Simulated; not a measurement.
```xyz
30
Lattice="5.6018 0.0000 0.0000 -2.8009 4.8513 0.0000 0.0000 0.0000 13.5355" Properties=species:S:1:pos:R:3 pbc="T T T"
La    0.0000    0.0000    3.3839
La    2.8009    1.6171    7.8957
La    0.0000    3.2342   12.4076
La    2.8009    1.6171    1.1279
La    0.0000    3.2342    5.6398
La    0.0000    0.0000   10.1516
Ga    0.0000    0.0000    0.0000
Ga    2.8009    1.6171    4.5118
Ga    0.0000    3.2342    9.0237
Ga    0.0000    3.2342    2.2560
Ga    0.0000    0.0000    6.7677
Ga    2.8009    1.6171   11.2795
O     3.1626    0.0000    3.3839
O     0.3617    1.6171    7.8957
O     3.1626    3.2342   12.4076
O    -1.5813    2.7389    3.3839
O     1.2196    4.3560    7.8957
O     1.2196    1.1218   12.4076
O     1.2196    2.1124    3.3839
O    -1.5813    3.7296    7.8957
O     4.0205    0.4953   12.4076
O    -0.3617    1.6171    1.1279
O     2.4392    3.2342    5.6398
O     2.4392    0.0000   10.1516
O     1.5813    3.7296    1.1279
O     1.5813    0.4953    5.6398
O    -1.2196    2.1124   10.1516
O    -1.2196    4.3560    1.1279
O     4.3822    1.1218    5.6398
O     1.5813    2.7389   10.1516
```

Space group R-3c; started from the LaGaO3 prototype; changed on purpose from its base cell (volume × 1.040); computed pressure about −7 GPa in this cell.

The calculation used DFT r2SCAN, scalar-relativistic, plane waves, PAW.

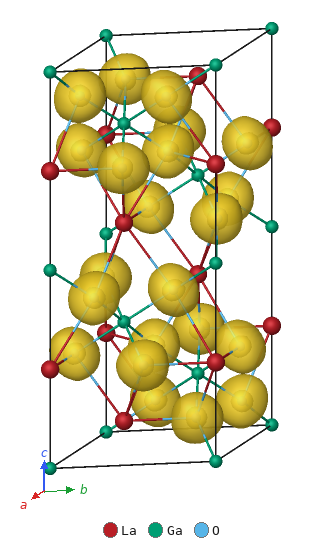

LaGaO3. Isosurface of the electron localisation function at 0.7 (yellow), seen slightly off an axis. Only the valence region is drawn (cores and ρ < 0.01 e/Å³ removed). Sticks mark near contacts.

> Describe the localisation domains.

The surface consists of 18 regions wrapped around O (the valence shell of each), counted in one cell of 30 atoms. Regions shared between cells count once. Profiles from the grid: Ga–O (2.00 Å): the ELF peaks at about 0.80 in the valence shell of O, 0.6 Å from its nucleus, and is about 0.30 at the midpoint; no localised pair shows between them. La–O (2.44 Å): the ELF is about 0.25 at the midpoint (a closed-shell, largely ionic contact).

> Does the calculation give a band gap?

It is gapped, with a Kohn–Sham gap of 4.0 eV at the computed k-points (the band edges may lie off the mesh, which would make the gap smaller).

Timing: the r2SCAN fixed-volume relaxation behind this (10 atoms in its input) needed 8.3 s on 4 threads of Intel Xeon 6975P-C (Granite Rapids), with a peak memory of 1 GiB. Command: `dft run input.yaml --threads 4 --pin off --max-ram 8192MiB --backend cpu --events-out ev --progress --plain --runs-dir out`. The host was shared, and the program was a development build.
